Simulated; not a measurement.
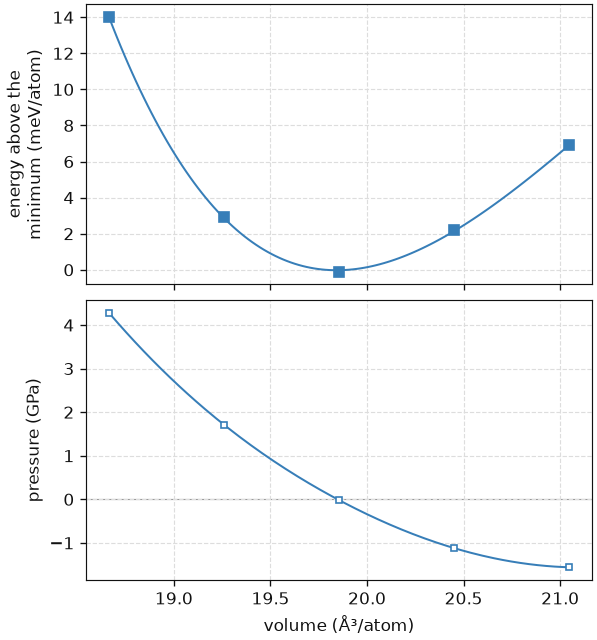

The plot gives the computed energy above the minimum and pressure against volume for PtSe₂, space group P-3m1 (No. 164).

Structure:
```cif
data_structure
_symmetry_space_group_name_H-M 'P 1'
_symmetry_Int_Tables_number 1
_cell_length_a 3.7607
_cell_length_b 3.7607
_cell_length_c 4.8633
_cell_angle_alpha 90.000
_cell_angle_beta 90.000
_cell_angle_gamma 120.000
_cell_volume 59.57
loop_
_atom_site_label
_atom_site_type_symbol
_atom_site_fract_x
_atom_site_fract_y
_atom_site_fract_z
_atom_site_occupancy
Pt1 Pt 0.00000 0.00000 0.00000 1
Se1 Se 0.33333 0.66667 0.26068 1
Se2 Se 0.66667 0.33333 0.73932 1
```

Calculation: third-order Birch-Murnaghan fit to density functional energies at scaled volumes of the given relaxed cell, shape and atoms relaxed at each volume (as far as symmetry leaves them free); energies count from the fitted minimum; plane waves with PAW datasets, Γ-centred k mesh. Level: PBEsol, no spin polarisation.

- wave cutoff: 420 eV
- k mesh: 12×12×8
- occupations: Gaussian
- smearing width: 0.1 eV

Give the fitted equation-of-state parameters.

A third-order Birch–Murnaghan fit gives V0 = 19.84 Å³/atom, B0 = 45.3 GPa.

Read off the course of the pressure.

It falls from 4.28 GPa at volume 18.664 Å³/atom to −1.56 GPa at 21.047 Å³/atom, and changes sign near 19.85 Å³/atom.

Is there a gap?

No, the levels on the k mesh show a metal at every point.

Limits of the calculation: pressure derivative unusual.

Wall time of the runs with 3 atoms in the input, where recorded: PBEsol fixed-volume relaxation (4 runs), 67 to 91 s each on one thread of Intel Xeon Platinum 8259CL (Skylake/Cascade Lake); PBEsol cell relaxation, 80 s on one thread of Arm Neoverse V2. Each time covers all that its run computed. The hosts were shared, and the program was a development build.
